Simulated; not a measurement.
The coordinates of a crystal:

```
Te Mo
1.0
     3.73492    0.00000    0.00000
    -1.86746    3.23454    0.00000
     0.00000    0.00000   15.96495
Te Mo
4 2
Direct
  0.33333 0.66667 0.63109
  0.66667 0.33333 0.13109
  0.33333 0.66667 0.86891
  0.66667 0.33333 0.36891
  0.33333 0.66667 0.25000
  0.66667 0.33333 0.75000
```

Question: What does this file describe?

Answer: It has the composition Te2Mo. The atoms follow space group P6_3/mmc (No. 194); the Bravais lattice is primitive hexagonal. It belongs to the family called 2H molybdenite (MoS₂) type. The cell holds 6 atoms (4 Te, 2 Mo), Z = 2. Each Te is bonded to three Mo in a trigonal pyramidal arrangement at 2.87 Å. Around each Mo lie six Te in a trigonal prismatic arrangement at 2.87 Å. The contacts within bonding distance build Te2Mo layers parallel to (001).

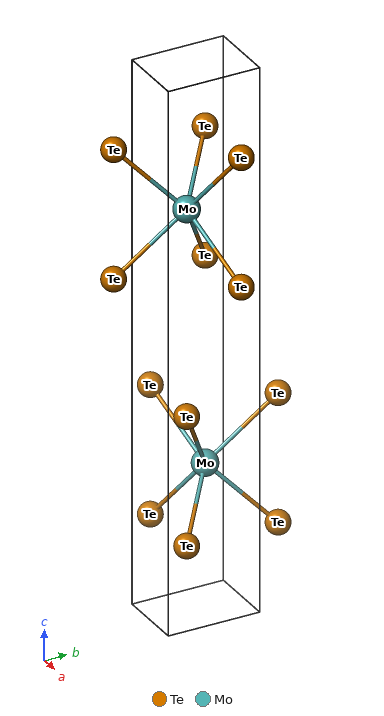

Shown here is a ball-and-stick view of the crystal, taken slightly off an axis. The lines enclose the conventional unit cell; boundary atoms appear with their images. A few atoms beyond the faces are included.

Its origin is a structure as deposited in the Crystallography Open Database. The cell was then strained or its atoms displaced on purpose. It went into a calculation with the program.

At this level of theory the cell isn't at rest (stretched, at -9 GPa and forces up to 1.6 eV/Å), so its distances can differ from those at equilibrium, the more so the softer the solid.

Run time: the PBE single point behind this (6 atoms in its input) took 4.7 s on 2 threads of Intel Xeon 6975P-C (Granite Rapids), with a peak memory of 0.69 GiB. Command: `dft run input.yaml --threads 2 --pin off --max-ram 5120MiB --backend cpu --events-out ev --progress --plain --runs-dir out`. The host was shared with other jobs. The program was a development build.
